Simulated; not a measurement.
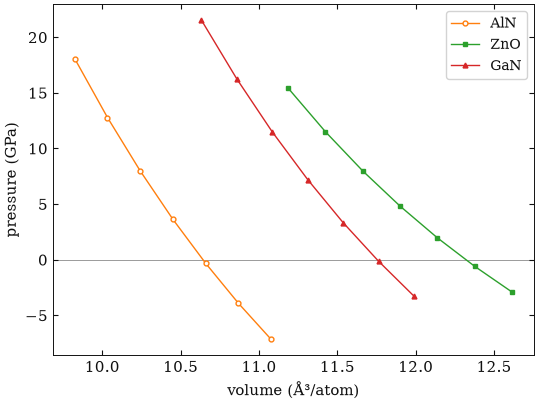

The picture above shows the pressure against volume, with one curve for each compound, for AlN, GaN and ZnO (all in space group P6_3mc (No. 186)).

How it was computed, with an electronic-structure code: all-electron LAPW DFT, no spin polarisation; energies at scaled volumes of the given cell, shape and fractions fixed, counted from the fit's minimum, third-order Birch-Murnaghan fit. Level: PBE.

| setting | value |
| --- | --- |
| occupations | Fermi–Dirac |
| smearing width | 0.05 eV |
| potentials | all electron LAPW, scalar relativistic |

Settings that differ: AlN: k mesh 10×10×6; ZnO: k mesh 9×9×5; GaN: k mesh 10×10×5.

**Order the curves by fitted equilibrium volume, smallest first.**

AlN 10.641, GaN 11.753, ZnO 12.318 Å³/atom.

**Order the curves by fitted bulk modulus, smallest first.**

ZnO 129.1, GaN 172.4, AlN 193.3 GPa.

Caveats: the atomic fractions, and in a volume scan the shape, are frozen while scaling, which makes layered, chain and framework solids too stiff.

The computed values:

AlN:
| volume (Å³/atom) | pressure (GPa) |
| --- | --- |
| 9.82 | 18.07 |
| 10.03 | 12.78 |
| 10.24 | 7.98 |
| 10.45 | 3.62 |
| 10.66 | −0.33 |
| 10.87 | −3.92 |
| 11.08 | −7.17 |

ZnO:
| volume (Å³/atom) | pressure (GPa) |
| --- | --- |
| 11.19 | 15.42 |
| 11.42 | 11.50 |
| 11.66 | 7.98 |
| 11.90 | 4.82 |
| 12.14 | 1.97 |
| 12.38 | −0.59 |
| 12.61 | −2.90 |

GaN:
| volume (Å³/atom) | pressure (GPa) |
| --- | --- |
| 10.63 | 21.54 |
| 10.86 | 16.25 |
| 11.08 | 11.49 |
| 11.31 | 7.20 |
| 11.54 | 3.33 |
| 11.76 | −0.14 |
| 11.99 | −3.28 |

Timing: 3 timed runs behind this (PBE equation of state; inputs of 4 atoms) took 2.5 to 5.5 min of wall time each, on 2 threads of AMD EPYC 7R43 (Zen 3) or Arm Neoverse V1. The hosts were shared, so the times are rough. The program was a development build.
